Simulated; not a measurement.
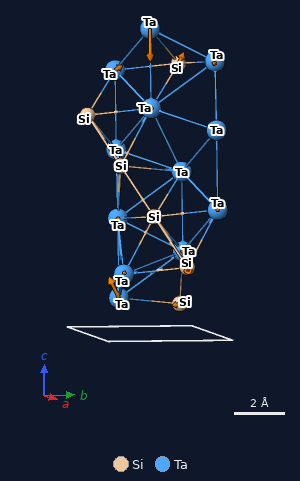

This is a relaxation of a slab of composition Ta₂Si (cut from the I4/mcm phase). The starting structure is drawn; orange arrows show the displacements, magnified 3 times.

A ball-and-stick model of the cell of the calculation, outlined in the plane, without the vacuum (origin shifted), seen slightly off an axis.

The slab is the (1 0 1) face of Ta2Si.

The calculation used an electronic-structure code, DFT PBEsol, scalar-relativistic, plane waves, PAW.

The input:
```yaml
crystal:
  lattice:
    - [5.0179442176, 0.0, 0.0]
    - [1.2654370604, 4.8557628873, 0.0]
    - [0.0, 0.0, 26.3456033429]
  atoms:
    - { symbol: Si, position: [0.6979085772, 0.6979085772, 0.2846774812] }
    - { symbol: Ta, position: [0.836760246, 0.1628926344, 0.2975290985] }
    - { symbol: Ta, position: [0.3576626264, 0.031530238, 0.345741973] }
    - { symbol: Si, position: [0.4965142953, 0.4965142953, 0.3585935904] }
    - { symbol: Ta, position: [0.9614983525, 0.6353659641, 0.3714452077] }
    - { symbol: Ta, position: [0.8301359561, 0.1562683445, 0.4196580822] }
    - { symbol: Si, position: [0.2951200134, 0.2951200134, 0.4325096995] }
    - { symbol: Ta, position: [0.4339716822, 0.7601040706, 0.4453613169] }
    - { symbol: Ta, position: [0.9548740627, 0.6287416743, 0.4935741913] }
    - { symbol: Si, position: [0.0937257315, 0.0937257315, 0.5064258087] }
    - { symbol: Ta, position: [0.5587097887, 0.2325774003, 0.519277426] }
    - { symbol: Ta, position: [0.4273473924, 0.7534797808, 0.5674903005] }
    - { symbol: Si, position: [0.8923314496, 0.8923314496, 0.5803419178] }
    - { symbol: Ta, position: [0.0311831184, 0.3573155068, 0.5931935352] }
    - { symbol: Ta, position: [0.5520854989, 0.2259531105, 0.6414064096] }
    - { symbol: Si, position: [0.6909371677, 0.6909371677, 0.654258027] }
    - { symbol: Ta, position: [0.1559212249, 0.8297888365, 0.6671096444] }
    - { symbol: Ta, position: [0.0245588286, 0.350691217, 0.7153225188] }
basis:
  ecutwfc: 420
kpoints:
  mp_grid: { grid: [7, 7, 1] }
hamiltonian:
  xc: pbesol
scf:
  occupations: { method: gaussian, width: 0.1 }
output:
  forces: true
  eigenvalues: true
  write_density: true
  write_potential: true
  elf: true
  volumetric_format: npy
relax:
  adjacent_minimum: "off"
  f_tol: 0.02
  max_steps: 60
efield:
  axis: 3
  dipole_correction: true
  ramp_width: 0.04
```

Run as
```bash
dft run input.yaml --threads 4 --pin off --max-ram 9216MiB --backend cpu --events-out ev --progress --plain --runs-dir out
```

What did the optimiser do to the structure, and how much energy did it gain?

Answer. After 7 accepted moves (8 points after the start) the energy has fallen by 1.523 eV per cell of the calculation. Largest force component: 3.1 eV/Å at the start, 0.0063 eV/Å at the end. 1 step only repeated the SCF at the same geometry. The atom that moves furthest relative to the structure's centre is Ta18 (0.48 Å at 24° to the normal (−c side)). Largest moves by element: Ta 0.48 Å, Si 0.19 Å. The lattice vectors keep their values. Among the contacts that change: Ta14–Ta18 3.218 → 2.782 Å, Ta15–Ta18 3.218 → 2.791 Å, Ta2–Ta6 3.218 → 2.896 Å, Ta2–Ta5 3.218 → 2.914 Å. Bond angles that change, for instance: Ta15–Ta18–Si16 96.6° → 113.4°, Ta15–Ta18–Ta15 101.8° → 118.1°, Ta17–Ta18–Ta17 120.9° → 136.7°.

Cost: the PBEsol relaxation behind this (18 atoms in its input) needed 14 min on 4 threads of Arm Neoverse V1, with a peak memory of 2.4 GiB. The host was shared, so the time is rough. The program was a development build.
